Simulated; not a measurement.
## A point defect in BN: an electron-density study

Supercell: a = 7.44 Å, b = 7.44 Å, c = 7.55 Å, α = 90.00°, β = 90.00°, γ = 71.35°.

These are results of DFT PBE, scalar-relativistic, plane waves, PAW, not measurements.

Core electrons are frozen (PAW), so the maps are meaningful between the atoms, not at the nuclei.

## 1. The defect

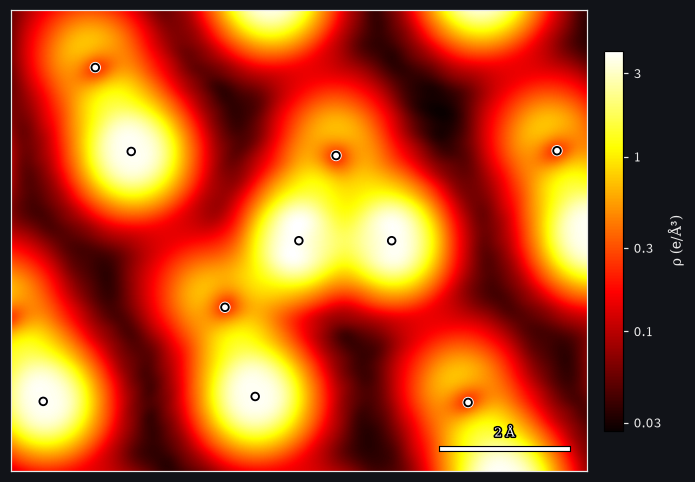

A point defect in BN, in a 48-site supercell (relaxed): valence pseudo-density, on a plane through the defect site (centre) and two of its neighbours; periodic copies of the defect may show near the edges. Circles mark nuclei.

Host space group P1; k mesh 2×2×2, Gaussian smearing of 0.05 eV; spin-polarised. The whole host distorts in the relaxation (its database cell isn't a minimum at this level), so more than the defect changes. The host cell comes from a database of computed structures, not from a measurement. Periodic copies of the defect are only 7.4 Å apart, so its states may overlap. The defect started at one place with small seeded moments; other sites and spin states weren't tried.

> Which defect is it: interstitial Li, interstitial N or interstitial H?

Interstitial N: the cell holds an extra atom off the host sites. Counted by group (filled d shells left out), the cell holds 5 valence electrons more than the perfect one.

## 2. Spin

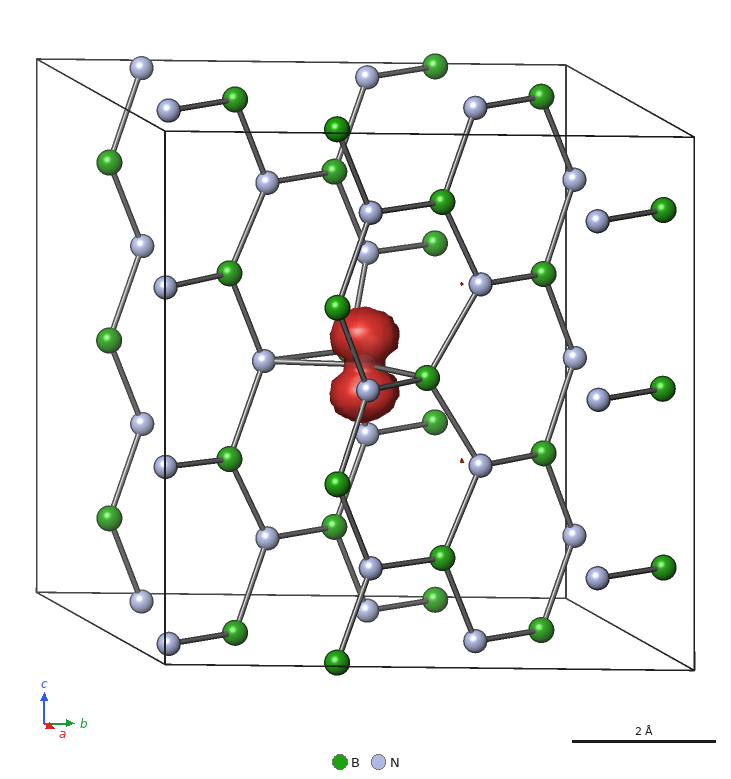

Interstitial N in BN (48-site supercell, relaxed). Spin density (up less down): red surfaces at +0.2, none at −0.2 e/Å³, in the supercell (defect at the centre) seen slightly off an axis.

> How large is the moment, and where does it sit?

The supercell carries 1.0 μB.
- The unpaired spin is localised: about 85 % of it stands above the even share that like atoms far from the site hold, and about 60 % lies on the four atoms within 1.6 Å of the site, out of 49. The largest shares are on the N atom at the site (55 %), two N atoms 2.3 Å from the site (20 % together) and one N atom 1.5 Å from the site (under 10 %).
- Shares are sums over atomic cells sized by the Bader volumes, so neighbours' cells catch the tails of the central atom's orbitals, and their own moments can be near zero or opposite.

## 3. States near the Fermi level

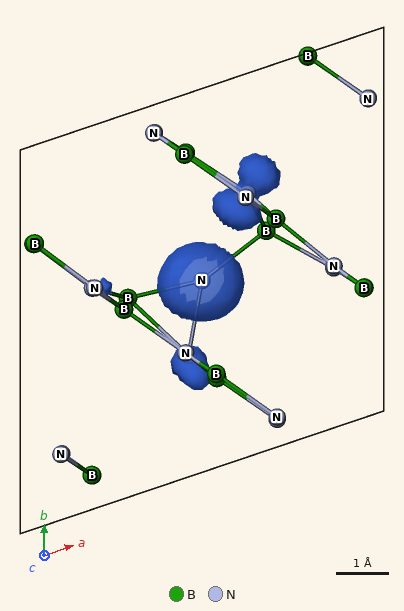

Interstitial N in BN (48-site supercell, relaxed). Density of the Kohn–Sham states between +0.30 and +0.57 eV from the Fermi level (set midway between the highest filled and lowest empty level), scaled to one electron: blue surface at 0.03 1/Å³, in the supercell (defect at the centre) seen along the c axis.

> Is this a localised defect state, and where does it sit?

The state is localised: about 80 % of it stands above the even share that like atoms far from the site hold, and about 55 % lies on the four atoms within 1.6 Å of the site, out of 49. The largest shares are on the N atom at the site (50 %), two N atoms 2.3 Å from the site (20 % together) and one N atom 1.5 Å from the site (under 10 %).
Shares are sums over atomic cells sized by the Bader volumes.
Projected on a minimal set of atomic orbitals, a measure other than the cells, its character is N 2p (85 %) and B 2p (10 %).
The window holds 1 spin-orbital, empty, all of one spin.
The perfect supercell's gap on this k mesh is 2.8 eV (semilocal functionals narrow gaps, and a coarse mesh can miss the band edges).

## 4. Changing the charge

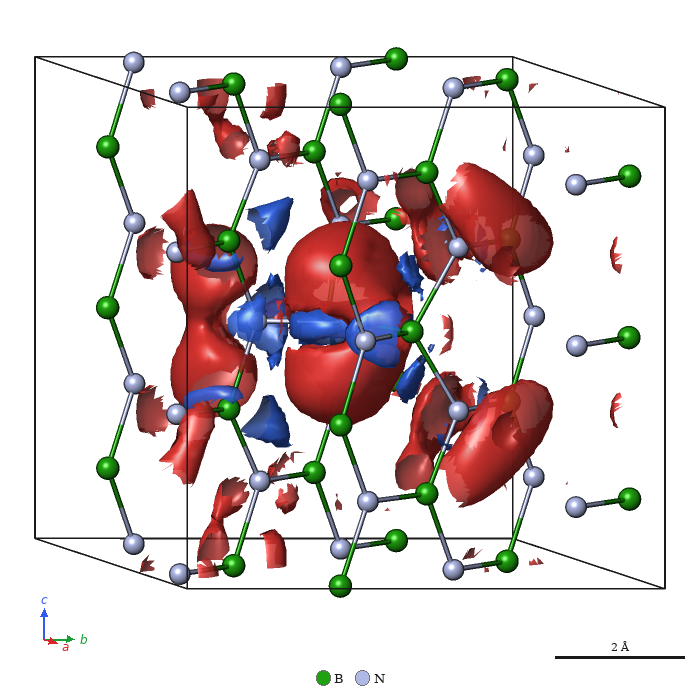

Interstitial N in BN (48-site supercell, charge −1 at the neutral defect's positions). Change of density from the neutral defect, for each electron added, positive where density is gained: red surfaces at +0.008 and blue ones at −0.008 1/Å³, in the supercell (defect at the centre) seen slightly off an axis (the regions close to the nuclei are left out). Cores are masked to 0.7 Å (B) and 0.6 Å (N).

Host space group P1; k mesh 2×2×2, Gaussian smearing of 0.05 eV; spin-polarised; the charge is compensated by a uniform background, with no correction for the cell's size. The whole host distorts in the relaxation (its database cell isn't a minimum at this level), so more than the defect changes. The N atom has relaxed 0.3 Å away from where it was put; distances are from its end position. The host cell comes from a database of computed structures, not from a measurement. Periodic copies of the defect are only 7.4 Å apart, so its states may overlap. The defect started at one place with small seeded moments; other sites and spin states weren't tried.

> Where does the charge come from or go?

The map is the change of the whole density, so it holds the host's screening as well as the carrier: about 30 % of it stands above the even share that like atoms far from the site hold, and about 30 % lies on the four atoms within 1.6 Å of the site, out of 49. The largest shares are on the N atom at the site (20 %), one N atom 1.5 Å from the site (under 10 %) and two N atoms 2.3 Å from the site (10 % together).
Shares are sums over atomic cells sized by the Bader volumes.
The moment goes from 1.0 to 0.0 μB.
The moment changes by about one μB, so the electron added is of one spin; this alone doesn't say whether it belongs to the defect or to a host band.

Run times: 2.4 min (neutral defect), 4.3 s (perfect supercell), 14 s (state densities) and 2.4 min (charged defect), on 4 threads of Arm Neoverse V2 (shared host).
